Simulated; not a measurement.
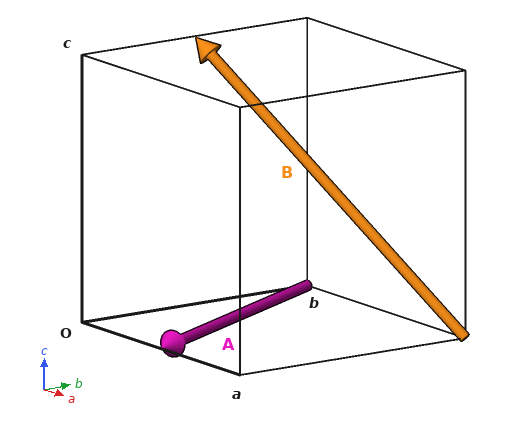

For Ti, a calculation's input that goes back to an entry of the Crystallography Open Database (an earlier step may have relaxed or displaced it): each arrow starts at a corner of the unit cell and ends on its surface; where a tip isn't a corner, dashed lines run from it parallel to the axes. Geometry calculated from the standardised cell; symmetry tolerance 0.002 Å.

a = 4.060 Å, b = 4.060 Å, c = 4.060 Å, α = 90.00°, β = 90.00°, γ = 90.00°.

> Give [uvw] of each arrow.

Arrow A runs from (0, 1, 0) to (1/2, 0, 0), so [1 −2 0]; Arrow B runs from (1, 1, 0) to (0, 1/2, 1), so [−2 −1 2].

> How long is the vector ua + vb + wc in each case, and what angles do the directions make?

A 9.078 Å; B 12.180 Å. A–B: 90.0°.

Run time: the run behind this took 8.2 s (wall time) on one thread (processor not recorded). The program was a development build.
